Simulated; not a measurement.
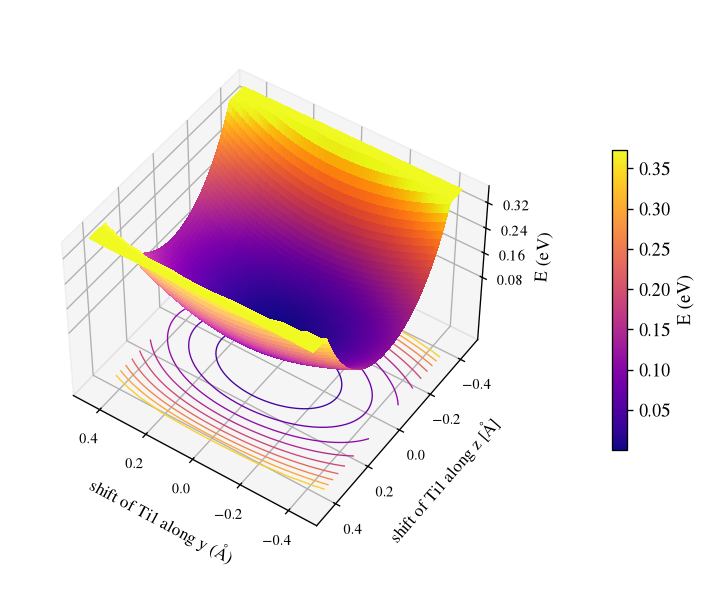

Energy landscape of Ti (P6_3/mmc, No. 194; 2 atoms in the cell). Atom Ti1 is moved over a plane while all other atoms and the cell stay fixed (its periodic images move with it) (x along [1 0 0], y along [1 2 0], z along [0 0 1] of the conventional cell). The first coordinate is: shift of Ti1 along y; the second: shift of Ti1 along z. Grid: 5 × 5 points; 15 points were computed and 10 follow by symmetry. All energies are given in eV per cell relative to the lowest grid point. The reference cell is the one listed in the database, not relaxed at this level. Level of theory: DFT PBEsol, scalar-relativistic, plane waves, PAW. Settings: cutoff 420 eV, k-mesh 18×18×10 in the order of the run's cell vectors, gaussian smearing 0.15 eV, no spin polarisation.

The picture shows a relief with its contours projected below, any walls above the top of the colour scale cut off. Between grid points the surface is interpolated. 

Q: Summarise what can be read from the map.

A: The lowest grid point is at shift of Ti1 along y = 0.000 Å, shift of Ti1 along z = 0.000 Å. It is the only kind of minimum in the scanned range. The highest grid point, shift of Ti1 along y = 0.450 Å, shift of Ti1 along z = −0.450 Å, lies 0.565 eV above the lowest. Fitted over the points near the minimum, the curvatures are about 1.5 and 2.4 eV/Å² along the soft and the stiff direction.

Grid values (eV):

```csv
"shift of Ti1 along z ↓, shift of Ti1 along y →",−0.450,−0.225,0.000,0.225,0.450
0.450,0.560,0.500,0.481,0.492,0.565
0.225,0.185,0.114,0.085,0.116,0.210
0.000,0.109,0.032,0.000,0.035,0.124
−0.225,0.185,0.114,0.085,0.116,0.210
−0.450,0.560,0.500,0.481,0.492,0.565
```
